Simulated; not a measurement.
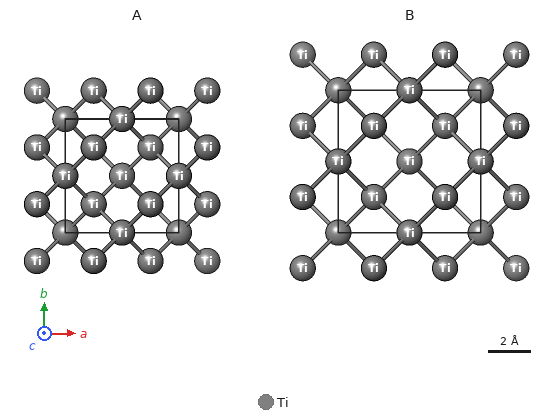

Two geometries of a crystal of Ti (a generated structure, set up in Fd-3m) (coarse preliminary run), drawn at one scale. One is the start of a relaxation, the other its converged end. A ball-and-stick model of the conventional cell (4 times the calculation's cell), seen along the c axis. Lengths and directions refer to the drawn axes.

These are results of an electronic-structure code, DFT PBEsol, scalar-relativistic, plane waves, PAW, not measurements. (plane-wave cutoff 420 eV; k-point mesh 6 × 6 × 6; occupations gaussian; smearing width 0.1 eV; no spin polarisation; cell and atoms relaxed; force threshold 0.05 eV/Å; at most 60 steps)

Which one is relaxed?

Answer. Structure A is the relaxed one. Case: Ge → Ti on all its sites, cell and atoms relaxed. No atom moves by more than 0.005 Å relative to the cell. The drawn cell changes as follows: a = b = c 6.896 → 5.503 Å (−20.2 %); the volume changes by −49.2 %. Near-neighbour distances that change, for instance: Ti–Ti 2.986 → 2.383 Å. The space group stays Fd-3m (No. 227). Over 5 accepted moves (6 points after the start) the energy falls by 789 meV per atom. All forces vanish by symmetry, so only the cell relaxes. Pressure: −8.13 GPa at the start and 0.25 GPa at the end. The SCF was repeated once at an unchanged geometry on a basis and grid sized afresh for the cell, which shifted the energy by 1.0 meV per atom at most. The run took 8.9 s on 1 thread of Arm Neoverse V2, with other jobs on the host, peak memory 0.33 GiB.
